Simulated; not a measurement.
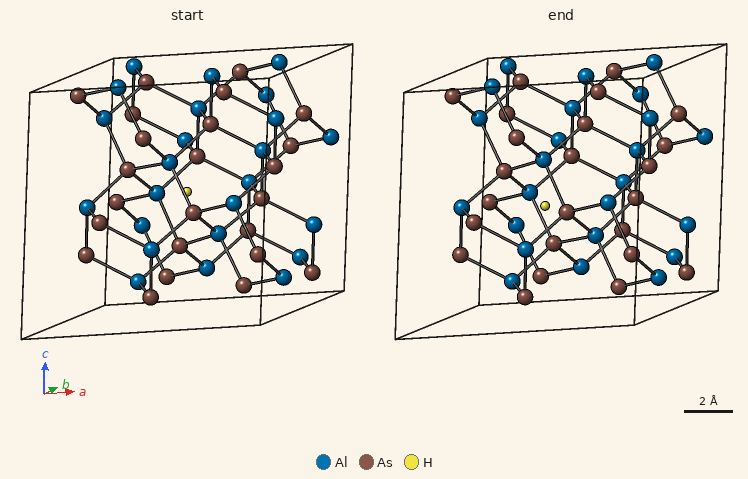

The structure of a defect cell of composition Al24As24H (cell charge +1) before (left) and after (right) a relaxation, at one scale.

The picture is a ball-and-stick view of the cell of the calculation (origin shifted), seen slightly off an axis.

Case: H interstitial, charge +1, atoms relaxed at the host's cell.

Level of theory: DFT PBE, scalar-relativistic, plane waves, PAW. Settings: plane-wave cutoff 420 eV; k-point mesh 2 × 2 × 2; occupations gaussian; smearing width 0.01 eV; mesh shifted by (0.5, 0.5, 0.5); no spin polarisation; atoms relaxed in a fixed cell; force threshold 0.025 eV/Å; at most 45 steps.

Describe what moved and what it gained.

The largest move is that of the H atom, 0.95 Å along [−1 −1 −1]. Largest moves by element: H 0.95 Å, Al 0.15 Å, As 0.12 Å. The cell stays as it was. Near-neighbour distances that change, for instance: Al–As 2.476 → 2.556 Å, Al–As 2.518 → 2.465 Å, Al–As 2.488 → 2.505 Å, Al–As 2.486 → 2.471 Å. Bond angles that change, for instance: Al–As–Al 102.9° → 111.9°, As–Al–As 113.0° → 104.2°, As–Al–As 107.0° → 112.2°. After 6 accepted moves (7 points after the start) the energy has fallen by 0.537 eV per cell of the calculation. The largest force component goes from 0.37 to 0.023 eV/Å. 1 step only repeated the SCF at the same geometry. Cost: 2.9 min on 4 threads of Oxide Virtual Turin-like Processor (Zen 5) (shared host), peak memory 2.9 GiB.

Limits of the set-up: the cell is charged, on a uniform background, and energies carry no finite-size correction.
